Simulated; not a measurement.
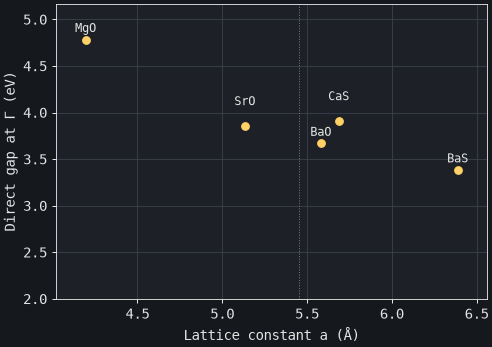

Direct gap at Γ, for six rocksalt crystals against the lattice constant, each in its database cell. All by LAPW with LDA, without spin-orbit coupling, no moments; potentials: all-electron LAPW.

| compound | a (Å) | k mesh | Γ (eV) | smallest gap found (eV) |
| --- | --- | --- | --- | --- |
| MgO | 4.194 | 11×11×11 | 4.78 | 4.78 |
| SrO | 5.133 | 9×9×9 | 3.85 | 3.15 |
| BaO | 5.581 | 8×8×8 | 3.67 | 1.98 |
| CaS | 5.686 | 8×8×8 | 3.90 | 2.14 |
| BaS | 6.388 | 8×8×8 | 3.38 | 2.01 |

MgSe (a = 5.451 Å, dotted line) is left out. Estimate its value at Γ.

Answer. A straight line through the other values at Γ gives 3.88 eV. The run gives 2.38 eV at Γ, so the line misses by 1.51 eV: a straight line in the lattice constant doesn't capture this level.

Does the value at Γ follow the lattice constant?

Answer. No: there is no clear trend (correlation −0.59). More than one element changes from compound to compound, so size isn't the only cause. The lowest value is 2.38 eV (MgSe) and the highest 4.78 eV (MgO).

LDA, GGA and most meta-GGA functionals understate gaps. Spin-orbit coupling is left out, which matters for Ba and Se. MgO and BaO: the cell is a database's computed one. The cells aren't all at rest for this functional, so they lie at different pressures. In SrO, MgSe, BaO, CaS and BaS the smallest gap is indirect or lies off these points.

Cost: 6 timed runs behind this (inputs of 2 atoms) took 3.9 to 8.1 s of wall time each (median 6.6 s), on one thread of various Arm Neoverse and Intel Xeon processors (where recorded). Of these: LDA single point, 3.9 s; LDA band structure (2 runs), 4.2 to 5.3 s each. This isn't a like-for-like benchmark. Some hosts were shared, so the times are rough. The program was a development build.
